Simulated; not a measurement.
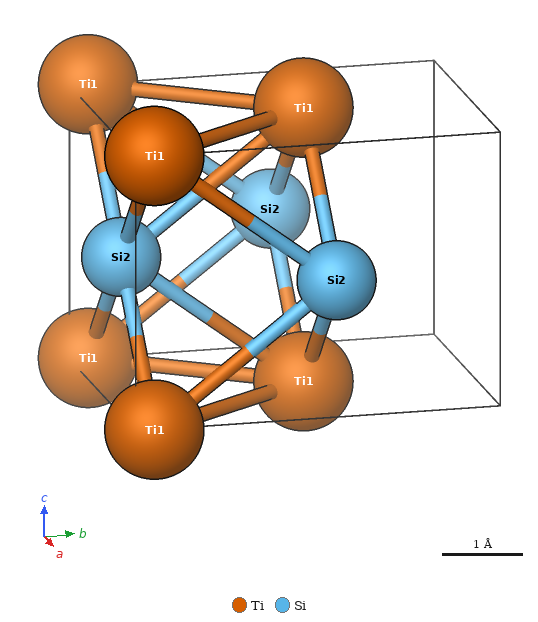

Figure 1. The structure (ball-and-stick view of the cell 2 times as large as that of the calculation, set on its symmetry axes, seen slightly off an axis; atoms are numbered from 1 in the order of the input).

## Mending a single-point calculation on TiSi

System: TiSi (Cmmm, 2 atoms in the cell).
Method of run A: DFT, PBE, plane waves, PAW.

The structure derives from a Materials Project entry. Text and figures count atoms from 1; the logs count them from 0 in places.

**Input, run A**
```yaml
crystal:
  lattice:
    - [3.5932710058, 0.0, 0.0]
    - [0.0, 1.7120203947, 2.3743568549]
    - [0.0, -1.7120203947, 2.3743568549]
  atoms:
    - { symbol: Ti, position: [0.0, 0.05075, 0.05075] }
    - { symbol: Si, position: [0.5, 0.55075, 0.55075] }
basis:
  ecutwfc: 420
kpoints:
  mp_grid: { grid: [18, 24, 24] }
hamiltonian:
  xc: pbe
scf:
  occupations: { method: gaussian, width: 0.15 }
  max_iter: "yes please"
output:
  forces: true
  eigenvalues: true
  stress: true
```

Launched with:
```bash
dft run input.yaml --threads 1 --pin off --max-ram 2560MiB --backend cpu --events-out ev --progress --plain --runs-dir out
```

Hardware: 1 thread of Arm Neoverse V2, 112 GiB of memory available, shared host.

**Output (run A)**
```
Error: YAML parse error: error: line 17 column 13: invalid u64
  --> <input>:17:13
   |
15 | scf:
16 |   occupations: { method: gaussian, width: 0.15 }
17 |   max_iter: "yes please"
   |             ^ invalid u64
18 | output:
19 |   forces: true
   |
```

**Diagnose this run and give a change of the input that cures it.**

A setting was made wrong on purpose: a value of the wrong type. The program refused the input: “YAML parse error: error: line 17 column 13: invalid u64 --> <input>:17:13 | 15 | scf: 16 | occupations: { method: gaussian, width: 0.15 } 17 | max_iter: "yes please" | ^ invalid u64 18 | output: 19 | forces: true |”

A run of the same system that converges differs from this input as follows (lines with − go, lines with + come):
```diff
-  max_iter: "yes please"
```

**Output, shortened to warnings, some set-up lines, iterations and results (run B)**
```
Basis set: ecut = 420 eV, 567 PW (Γ), exchange–correlation on 50×40×40 points (8 copies of the dense FFT grid, shifted against one another)
Symmetry: 8 space group operations
k-points: 1570 of 10368
Initial density: superposition of atomic densities (neutral atoms: chi_scale 0, normalization atom), corrected by the library's trained network
[...]
SCF iter   1: F=—  HF=-3136.356005 eV  |F-HF|=—  |Δ(HF+E_count)|=         —  Δρ=5.31e-3  dr2=1.09e-2  ethr=1.77e-3  ⟨swp⟩=5.0  Hψ=101107  notcnv=0
SCF iter   2: F=—  HF=-3136.354369 eV  |F-HF|=—  |Δ(HF+E_count)|=   1.64e-3  Δρ=3.46e-3  dr2=5.21e-3  ethr=6.82e-5  ⟨swp⟩=1.0  Hψ=31400  notcnv=0
SCF iter   3: F=—  HF=-3136.353249 eV  |F-HF|=—  |Δ(HF+E_count)|=   1.12e-3  Δρ=3.85e-4  dr2=3.02e-5  ethr=3.26e-5  ⟨swp⟩=2.2  Hψ=23924  notcnv=0
SCF iter   4: F=—  HF=-3136.353199 eV  |F-HF|=—  |Δ(HF+E_count)|=   4.94e-5  Δρ=8.09e-5  dr2=1.07e-6  ethr=1.89e-7  ⟨swp⟩=2.8  Hψ=31713  notcnv=0
SCF iter   5: F=-3136.353200 eV  HF=-3136.353200 eV  |F-HF|=2.04e-9  |Δ(HF+E_count)|=   2.19e-7  Δρ=1.44e-5  dr2=3.10e-8  ethr=6.68e-9  ⟨swp⟩=2.3  Hψ=22940  notcnv=0
SCF iter   6: F=-3136.353200 eV  HF=-3136.353200 eV  |F-HF|=3.56e-10  |Δ(HF+E_count)|=   1.10e-8  Δρ=1.61e-6  dr2=6.97e-10  ethr=1.94e-10  ⟨swp⟩=2.0  Hψ=60576  notcnv=0
SCF 1 converged in 6 iterations: F = -3136.353200 eV  dr2 = 6.97e-10
SCF converged after 6 iterations
Free energy (F): -3136.353200 eV
Harris-Foulkes:  -3136.353200 eV  (|F-HF|=3.56e-10)
Internal energy: -3136.338258 eV  (E = F + TS)
E sigma→0 (E₀):  -3136.345729 eV
Entropy (-TS):   -0.014942 eV (-7.471 meV/atom)
Fermi energy:    13.034611 eV
--- Per-component energies (eV) ---
  E_band       = -129.804288
  E_kinetic    = 317.568858
  E_local      = -946.433495  (includes V_loc(G=0)·N_el)
  E_nonlocal   = 34.471216
  E_hartree    = 405.311897
  E_xc         = -155.140339
  E_vxc        = -172.017024  (∫ρ·V_xc dr)
  E_paw        = -1560.769896  (= ΣΔE_a)
  E_vpaw       = -174.017790  (= ΣTr[D̂ρ^β])
  E_aug_tail   = 0.000112  (compensation charges beyond the density's cutoff)
  E_ewald      = -1231.346611
  E_smearing   = -0.014942  (= −TS)
  E_closure    = -0.000000  (closes the sum)
  Σ components = -3136.353200   (vs F -3136.353200, Δ=0.00e0)
--- Forces (eV/Å), atoms counted from 1 ---
  atom   1  Ti    -0.00000000     0.00000000     0.00000000
  atom   2  Si     0.00000000     0.00000000     0.00000000
  max |Σ_I F_I| component: 1.97e-31 eV/Å
--- Stress (GPa, compression-positive) ---
       13.289895       0.000000       0.000000
        0.000000      15.170131       0.000000
        0.000000       0.000000      -5.237349
  P = ⅓ Tr σ = 7.7409 GPa (77.409 kbar)
```

**The two runs side by side**

```tsv
quantity	run A	run B
outcome	refused	converged
free energy per atom (eV)	–	−1568.1766
gap on the mesh (eV)	–	0.00
pressure (GPa)	–	7.74
volume per atom (Å³)	–	14.61
largest force (eV/Å)	–	0.000
SCF iterations	–	6
irreducible k-points	–	1570
plane waves at Γ	–	567
```
